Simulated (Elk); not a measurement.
## MnAu2: single-point calculation (part 2 of 2)

MnAu2 (I4/mmm, 3 atoms in the cell); DFT, LDA (Perdew-Wang), all-electron APW+lo, Dirac cores, scalar-relativistic bands, spin-polarised (Elk 11.2.3 (patched build)); R·Gmax 7.5, 12×12×12 k-mesh, collinear spins. The structure derives from an entry of the Crystallography Open Database. It belongs to a series of runs on one base structure; here: magnetic structure factors without spin-orbit coupling, Elk.

Geometry of the input (Å; fractional positions):
```
-1.6815  1.6815  4.2960
1.6815  -1.6815  4.2960
1.6815  1.6815  -4.2960
Mn 0.0000  0.0000  0.0000
Au 0.3500  0.3500  -0.0000
Au 0.6500  0.6500  0.0000
```

**INFO.OUT, continued**
```
RMS change in Kohn-Sham potential (target) :   0.3712457004E-07 (  0.1000000000E-05)
Absolute change in total energy (target)   :   0.1844622602E-05 (  0.1000000000E-04)

Convergence targets achieved

┌──────────────────┐
│ Loop number : 21 │
└──────────────────┘

Energies :
 Fermi                       :     0.39276254194908
 sum of occupied eigenvalues :     -24076.844186683
 electron kinetic            :      44909.291552861
 core electron kinetic       :      43018.931873348
 Coulomb                     :     -83380.582544431
 Coulomb potential           :     -67977.352352727
 nuclear-nuclear             :     -3687.2294621241
 electron-nuclear            :     -91485.841276839
 Hartree                     :      11792.488194532
 Madelung                    :     -49391.906368067
 xc potential                :     -1008.5392448875
 xc effective B-field        :    -0.24414213015923
 external B-field            :      0.0000000000000
 exchange                    :     -741.34923520706
 correlation                 :     -18.659068975736
 electron entropic           :    -0.26678398022703E-03
 total energy                :     -39231.299562536
 (external B-field energy excluded from total)

Charges :
 core                        :    106.0000000
 valence                     :    77.00000000
 interstitial                :    7.210084975
 muffin-tins (core leakage)
  species : 1 (Mn)
   atom 1                    :    22.63786437     ( -0.7257669594E-06)
  species : 2 (Au)
   atom 1                    :    76.57602533     (  0.1968408422E-02)
   atom 2                    :    76.57602533     (  0.1968408422E-02)
 total in muffin-tins        :    175.7899150
 total calculated charge     :    182.9958154
 total charge                :    183.0000000
 error                       :   0.4184624393E-02

Moments :
 interstitial                :   0.3316378692
 muffin-tins
  species : 1 (Mn)
   atom 1                    :    3.466892573
  species : 2 (Au)
   atom 1                    :   0.8199418296E-01
   atom 2                    :   0.8199418296E-01
 total in muffin-tins        :    3.630880939
 total moment                :    3.962518808

┌──────────────────────────────┐
│ Self-consistent loop stopped │
└──────────────────────────────┘

Warning : core states of species 2 leak from the muffin-tin :   0.1968408422E-02

Wrote STATE.OUT
```

**File SYMCRYS.OUT**
```
(translation vectors and rotation matrices are in lattice coordinates)

  16 : nsymcrys

Crystal symmetry :    1
 spatial translation :
   0.000000000       0.000000000       0.000000000
 spatial rotation :
   1   0   0
   0   1   0
   0   0   1
 global spin rotation :
   1   0   0
   0   1   0
   0   0   1

Crystal symmetry :    2
 spatial translation :
   0.000000000       0.000000000       0.000000000
 spatial rotation :
  -1   0   0
   0  -1   0
   0   0  -1
 global spin rotation :
   1   0   0
   0   1   0
   0   0   1

Crystal symmetry :    3
 spatial translation :
   0.000000000       0.000000000       0.000000000
 spatial rotation :
  -1   0   1
  -1   0   0
  -1   1   0
 global spin rotation :
   1   0   0
   0   1   0
   0   0   1

Crystal symmetry :    4
 spatial translation :
   0.000000000       0.000000000       0.000000000
 spatial rotation :
  -1   0   1
   0  -1   1
   0   0   1
 global spin rotation :
   1   0   0
   0   1   0
   0   0   1

Crystal symmetry :    5
 spatial translation :
   0.000000000       0.000000000       0.000000000
 spatial rotation :
   0  -1   0
  -1   0   0
   0   0  -1
 global spin rotation :
   1   0   0
   0   1   0
   0   0   1

Crystal symmetry :    6
 spatial translation :
   0.000000000       0.000000000       0.000000000
 spatial rotation :
   0  -1   0
   0  -1   1
   1  -1   0
 global spin rotation :
   1   0   0
   0   1   0
   0   0   1

Crystal symmetry :    7
 spatial translation :
   0.000000000       0.000000000       0.000000000
 spatial rotation :
   0  -1   1
  -1   0   1
   0   0   1
 global spin rotation :
   1   0   0
   0   1   0
   0   0   1

Crystal symmetry :    8
 spatial translation :
   0.000000000       0.000000000       0.000000000
 spatial rotation :
   0  -1   1
   0  -1   0
   1  -1   0
 global spin rotation :
   1   0   0
   0   1   0
   0   0   1

Crystal symmetry :    9
 spatial translation :
   0.000000000       0.000000000       0.000000000
 spatial rotation :
   0   1  -1
   0   1   0
  -1   1   0
 global spin rotation :
   1   0   0
   0   1   0
   0   0   1

Crystal symmetry :   10
 spatial translation :
   0.000000000       0.000000000       0.000000000
 spatial rotation :
   0   1  -1
   1   0  -1
   0   0  -1
 global spin rotation :
   1   0   0
   0   1   0
   0   0   1

Crystal symmetry :   11
 spatial translation :
   0.000000000       0.000000000       0.000000000
 spatial rotation :
   0   1   0
   0   1  -1
  -1   1   0
 global spin rotation :
   1   0   0
   0   1   0
   0   0   1

Crystal symmetry :   12
 spatial translation :
   0.000000000       0.000000000       0.000000000
 spatial rotation :
   0   1   0
   1   0   0
   0   0   1
 global spin rotation :
   1   0   0
   0   1   0
   0   0   1

Crystal symmetry :   13
 spatial translation :
   0.000000000       0.000000000       0.000000000
 spatial rotation :
   1   0  -1
   0   1  -1
   0   0  -1
 global spin rotation :
   1   0   0
   0   1   0
   0   0   1

Crystal symmetry :   14
 spatial translation :
   0.000000000       0.000000000       0.000000000
 spatial rotation :
   1   0  -1
   1   0   0
   1  -1   0
 global spin rotation :
   1   0   0
   0   1   0
   0   0   1

Crystal symmetry :   15
 spatial translation :
   0.000000000       0.000000000       0.000000000
 spatial rotation :
  -1   0   0
  -1   0   1
  -1   1   0
 global spin rotation :
   1   0   0
   0   1   0
   0   0   1

Crystal symmetry :   16
 spatial translation :
   0.000000000       0.000000000       0.000000000
 spatial rotation :
   1   0   0
   1   0  -1
   1  -1   0
 global spin rotation :
   1   0   0
   0   1   0
   0   0   1
```

**File EVALCORE.OUT**
```
Species :    1 (Mn), atom :    1
 n =  1, l =  0, k =  1 :   -235.0467950
 n =  2, l =  0, k =  1 :   -26.62048735
 n =  2, l =  1, k =  1 :   -22.74528958
 n =  2, l =  1, k =  2 :   -22.36288849

Species :    2 (Au), atom :    1
 n =  1, l =  0, k =  1 :   -2961.273370
 n =  2, l =  0, k =  1 :   -521.7506455
 n =  2, l =  1, k =  1 :   -500.4034230
 n =  2, l =  1, k =  2 :   -433.0051822
 n =  3, l =  0, k =  1 :   -122.7682798
 n =  3, l =  1, k =  1 :   -113.1616545
 n =  3, l =  1, k =  2 :   -98.29076213
 n =  3, l =  2, k =  2 :   -82.30876285
 n =  3, l =  2, k =  3 :   -79.11038471
 n =  4, l =  0, k =  1 :   -26.25136140
 n =  4, l =  1, k =  1 :   -22.15689481
 n =  4, l =  1, k =  2 :   -18.58107111
 n =  4, l =  2, k =  2 :   -11.87438986
 n =  4, l =  2, k =  3 :   -11.20841729
 n =  5, l =  0, k =  1 :   -3.505219058

Species :    2 (Au), atom :    2
 n =  1, l =  0, k =  1 :   -2961.273370
 n =  2, l =  0, k =  1 :   -521.7506455
 n =  2, l =  1, k =  1 :   -500.4034230
 n =  2, l =  1, k =  2 :   -433.0051822
 n =  3, l =  0, k =  1 :   -122.7682798
 n =  3, l =  1, k =  1 :   -113.1616545
 n =  3, l =  1, k =  2 :   -98.29076213
 n =  3, l =  2, k =  2 :   -82.30876285
 n =  3, l =  2, k =  3 :   -79.11038471
 n =  4, l =  0, k =  1 :   -26.25136140
 n =  4, l =  1, k =  1 :   -22.15689481
 n =  4, l =  1, k =  2 :   -18.58107111
 n =  4, l =  2, k =  2 :   -11.87438986
 n =  4, l =  2, k =  3 :   -11.20841729
 n =  5, l =  0, k =  1 :   -3.505219058
```

**File LINENGY.OUT**
```
Species : 1 (Mn), atom : 1
 APW functions :
  l = 0, energy derivative = 0 :   0.1500000000
  l = 1, energy derivative = 0 :   0.1500000000
  l = 2, energy derivative = 0 :   0.1500000000
  l = 3, energy derivative = 0 :   0.1500000000
  l = 4, energy derivative = 0 :   0.1500000000
  l = 5, energy derivative = 0 :   0.1500000000
  l = 6, energy derivative = 0 :   0.1500000000
  l = 7, energy derivative = 0 :   0.1500000000
  l = 8, energy derivative = 0 :   0.1500000000
  l = 9, energy derivative = 0 :   0.1500000000
 local-orbital functions :
  l.o. = 1, l = 0, energy derivative = 0 :   0.1500000000
  l.o. = 1, l = 0, energy derivative = 1 :   0.1500000000
  l.o. = 2, l = 1, energy derivative = 0 :   0.1500000000
  l.o. = 2, l = 1, energy derivative = 1 :   0.1500000000
  l.o. = 3, l = 2, energy derivative = 0 :   0.1500000000
  l.o. = 3, l = 2, energy derivative = 1 :   0.1500000000
  l.o. = 4, l = 0, energy derivative = 0 :   0.1500000000
  l.o. = 4, l = 0, energy derivative = 0 :   -2.493551828
  l.o. = 5, l = 1, energy derivative = 0 :   0.1500000000
  l.o. = 5, l = 1, energy derivative = 0 :   -1.353710959
  l.o. = 6, l = 2, energy derivative = 0 :   0.1500000000
  l.o. = 6, l = 2, energy derivative = 0 :   0.4586731667
  l.o. = 7, l = 2, energy derivative = 0 :   0.1500000000
  l.o. = 7, l = 2, energy derivative = 1 :   0.1500000000
  l.o. = 7, l = 2, energy derivative = 2 :   0.1500000000

Species : 2 (Au), atom : 1
 APW functions :
  l = 0, energy derivative = 0 :   0.1500000000
  l = 1, energy derivative = 0 :   0.1500000000
  l = 2, energy derivative = 0 :   0.1500000000
  l = 3, energy derivative = 0 :   0.1500000000
  l = 4, energy derivative = 0 :   0.1500000000
  l = 5, energy derivative = 0 :   0.1500000000
  l = 6, energy derivative = 0 :   0.1500000000
  l = 7, energy derivative = 0 :   0.1500000000
  l = 8, energy derivative = 0 :   0.1500000000
  l = 9, energy derivative = 0 :   0.1500000000
 local-orbital functions :
  l.o. = 1, l = 0, energy derivative = 0 :   0.1500000000
  l.o. = 1, l = 0, energy derivative = 1 :   0.1500000000
  l.o. = 2, l = 1, energy derivative = 0 :   0.1500000000
  l.o. = 2, l = 1, energy derivative = 1 :   0.1500000000
  l.o. = 3, l = 2, energy derivative = 0 :   0.1500000000
  l.o. = 3, l = 2, energy derivative = 1 :   0.1500000000
  l.o. = 4, l = 3, energy derivative = 0 :   0.1500000000
  l.o. = 4, l = 3, energy derivative = 1 :   0.1500000000
  l.o. = 5, l = 3, energy derivative = 0 :   0.1500000000
  l.o. = 5, l = 3, energy derivative = 0 :   -2.515191535
  l.o. = 6, l = 1, energy derivative = 0 :   0.1500000000
  l.o. = 6, l = 1, energy derivative = 0 :   -1.711448417
  l.o. = 7, l = 2, energy derivative = 0 :   0.1500000000
  l.o. = 7, l = 2, energy derivative = 0 :   0.3377286078
  l.o. = 8, l = 3, energy derivative = 0 :   0.1500000000
  l.o. = 8, l = 3, energy derivative = 1 :   0.1500000000
  l.o. = 8, l = 3, energy derivative = 2 :   0.1500000000

Species : 2 (Au), atom : 2
 APW functions :
  l = 0, energy derivative = 0 :   0.1500000000
  l = 1, energy derivative = 0 :   0.1500000000
  l = 2, energy derivative = 0 :   0.1500000000
  l = 3, energy derivative = 0 :   0.1500000000
  l = 4, energy derivative = 0 :   0.1500000000
  l = 5, energy derivative = 0 :   0.1500000000
  l = 6, energy derivative = 0 :   0.1500000000
  l = 7, energy derivative = 0 :   0.1500000000
  l = 8, energy derivative = 0 :   0.1500000000
  l = 9, energy derivative = 0 :   0.1500000000
 local-orbital functions :
  l.o. = 1, l = 0, energy derivative = 0 :   0.1500000000
  l.o. = 1, l = 0, energy derivative = 1 :   0.1500000000
  l.o. = 2, l = 1, energy derivative = 0 :   0.1500000000
  l.o. = 2, l = 1, energy derivative = 1 :   0.1500000000
  l.o. = 3, l = 2, energy derivative = 0 :   0.1500000000
  l.o. = 3, l = 2, energy derivative = 1 :   0.1500000000
  l.o. = 4, l = 3, energy derivative = 0 :   0.1500000000
  l.o. = 4, l = 3, energy derivative = 1 :   0.1500000000
  l.o. = 5, l = 3, energy derivative = 0 :   0.1500000000
  l.o. = 5, l = 3, energy derivative = 0 :   -2.515191535
  l.o. = 6, l = 1, energy derivative = 0 :   0.1500000000
  l.o. = 6, l = 1, energy derivative = 0 :   -1.711448417
  l.o. = 7, l = 2, energy derivative = 0 :   0.1500000000
  l.o. = 7, l = 2, energy derivative = 0 :   0.3377286078
  l.o. = 8, l = 3, energy derivative = 0 :   0.1500000000
  l.o. = 8, l = 3, energy derivative = 1 :   0.1500000000
  l.o. = 8, l = 3, energy derivative = 2 :   0.1500000000
```

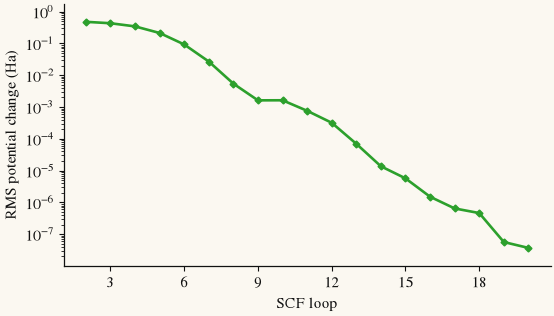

Fig. 1: Convergence of the self-consistent field: RMS potential change against the SCF loop. The residual falls almost steadily, with no more than small rises.

Time and hardware: the Elk run behind this (3 atoms in its input) took 4.1 min (wall time) on 2 threads of AMD EPYC 9R45 (Zen 5). The command was `OMP_NUM_THREADS=2 elk`. The host was shared, so the time is rough.
